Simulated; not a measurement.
A point defect in InGaP2. A set of calculations on one system.

Supercell: a = 8.11 Å, b = 13.47 Å, c = 14.05 Å, α = 85.02°, β = 90.00°, γ = 81.35°.

Computed with DFT PBE, scalar-relativistic, plane waves, PAW.

Core electrons are frozen (PAW), so the maps are meaningful between the atoms, not at the nuclei.

Part 1: The defect

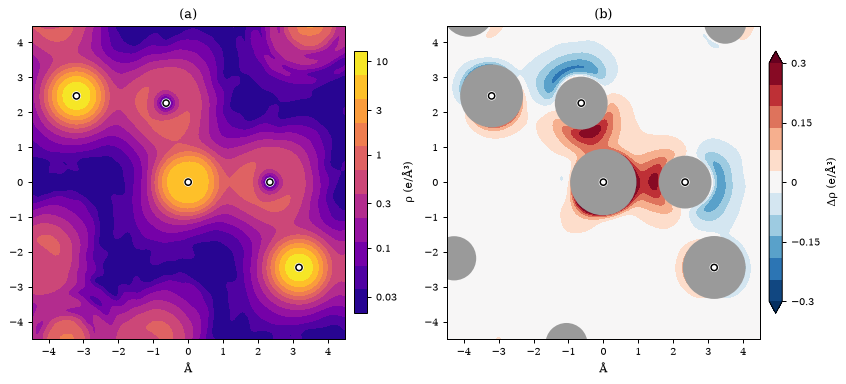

A point defect in InGaP2, in a 64-site supercell (relaxed): (a) valence pseudo-density and (b) its difference from the perfect crystal, on a plane through the defect site (centre) and two of its neighbours; periodic copies of the defect may show near the edges. Circles mark nuclei; grey discs cover the cores in (b).

Host space group R3m; k mesh 2×1×1, Gaussian smearing of 0.05 eV; spin-polarised. The host cell comes from a database of computed structures, not from a measurement. Periodic copies of the defect are only 8.1 Å apart, so its states may overlap. The defect started at one place with small seeded moments; other sites and spin states weren't tried.

Q: Which defect is it: Mo on an indium site, a phosphorus vacancy or an indium vacancy?

A: Mo on an indium site: the site holds an atom whose density differs from that of its host twins. Counted by group (filled d shells left out), the cell holds 3 valence electrons more than the perfect one.

Part 2: Spin

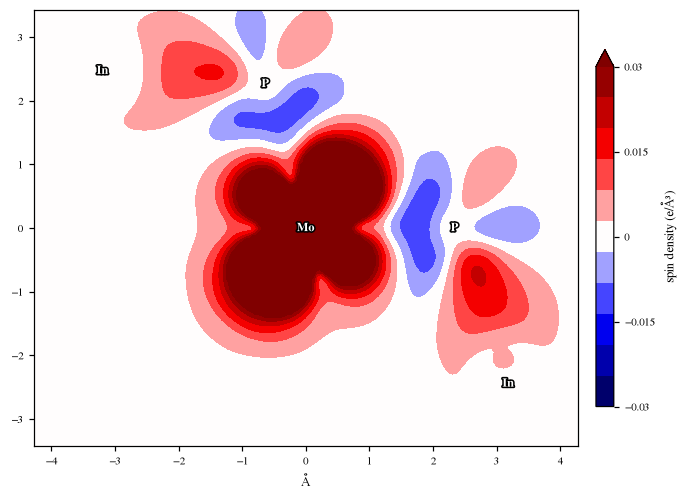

Mo on an indium site in InGaP2 (64-site supercell, relaxed). Spin density (up less down): a map on a plane through the defect site (centre) and two of its neighbours; periodic copies of the defect may show near the edges.

Q: What does the spin density show?

A: The supercell carries 1.7 μB, not a whole number, so levels are partly filled under the smearing.
The unpaired spin is localised: about 80 % of it stands above the even share that like atoms far from the site hold, and about 70 % lies on the five atoms within 2.5 Å of the site, out of 64. The largest shares are on the Mo atom at the site (55 %).
Shares are sums over atomic cells sized by the Bader volumes, so neighbours' cells catch the tails of the central atom's orbitals, and their own moments can be near zero or opposite.
The cell has no gap at its Fermi level, so the moment rests on partly filled levels; PBE's spreading of carriers and the small cell can cause this, and an isolated defect may keep a whole moment.

Part 3: Changing the charge

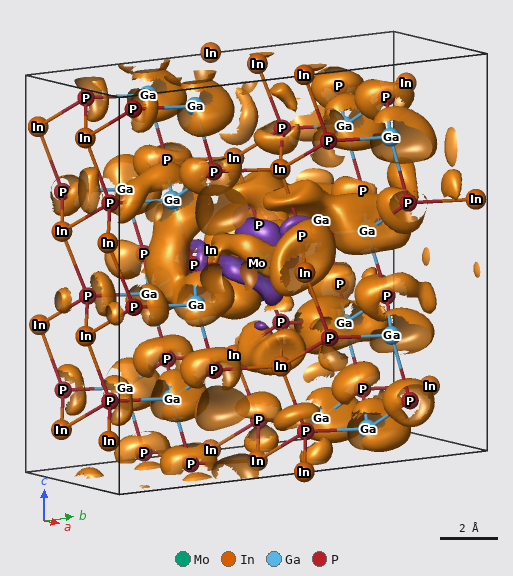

Mo on an indium site in InGaP2 (64-site supercell, charge +1 at the neutral defect's positions). Change of density from the neutral defect, for each electron removed, positive where density is lost: orange surfaces at +0.0015 and purple ones at −0.0015 1/Å³, in the supercell (defect at the centre) seen slightly off an axis (the regions close to the nuclei are left out). Cores are masked to 1.0 Å (Mo), 0.9 Å (In), 0.8 Å (Ga) and 0.8 Å (P).

Host space group R3m; k mesh 2×1×1, Gaussian smearing of 0.05 eV; spin-polarised; the charge is compensated by a uniform background, with no correction for the cell's size. The host cell comes from a database of computed structures, not from a measurement. Periodic copies of the defect are only 8.1 Å apart, so its states may overlap. The defect started at one place with small seeded moments; other sites and spin states weren't tried.

Q: Does the defect hold the charge?

A: The map is the change of the whole density, so it holds the host's screening as well as the carrier: about 10 % of it stands above the even share that like atoms far from the site hold, and about 15 % lies on the five atoms within 2.5 Å of the site, out of 64. Shares are sums over atomic cells sized by the Bader volumes. The moment goes from 1.7 to 1.0 μB; a value that isn't whole means levels partly filled under the smearing. The charged cell has no gap at its Fermi level and the moment changes by less than the charge: the charge is exchanged largely with partly filled bands or levels, so in this small cell it isn't a clean charge state of the defect, whatever the isolated defect does. The neutral cell has no gap at its Fermi level: its highest electrons sit in a partly filled band, so moments needn't be whole; PBE's narrow gaps, its spreading of carriers and the small cell can add to this.

Run times: 4.1 min (neutral defect), 23 s (perfect supercell) and 4.6 min (charged defect), on 8 threads of AMD EPYC 7R43 64-Core Processor (Zen 3), on a shared host.
